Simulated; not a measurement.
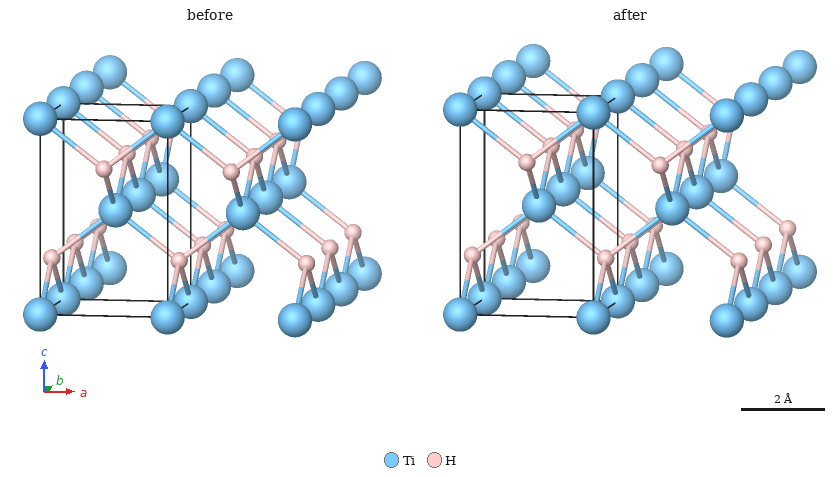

Left: a symmetric starting cell of TiH (made from another compound by putting Ti in place of Zr). Right: the same structure after one change, at the same scale. Style: ball-and-stick. Shown: the conventional cell (2 times the calculation's cell), repeated 2 × 3 × 1 with one cell outlined, slightly off an axis. Lengths and directions refer to the drawn axes.

The calculation used DFT PBEsol, scalar-relativistic, plane waves, PAW. Set-up: plane-wave cutoff 420 eV; k-point mesh 18 × 18 × 18; occupations gaussian; smearing width 0.1 eV; no spin polarisation.

### What was changed?

All lengths are scaled by +4.7 % (volume +14.6 %), the atoms keeping their fractional coordinates. No relaxation follows. The starting cell wasn't computed here and needn't be at equilibrium, so the pressure needn't be due to the change alone.

### And its effect?

Some distances before and after: H–Ti 1.976 → 2.068 Å. The space group stays I-4m2 (No. 119). The pressure is −22.9 GPa (not all of it need come from the change, since the unchanged cell can be under pressure at this level too). The principal stresses (compression positive) are −24.6 GPa along c and −22.1 GPa across it. All forces vanish by symmetry.

Timing: the PBEsol single point behind this (2 atoms in its input) took 28 s of wall time on one thread (processor not recorded). Launch command: `dft run input.yaml --threads 1 --pin off --max-ram 1331MiB --backend cpu --events-out ev --progress --plain --runs-dir out`. The program was a development build.
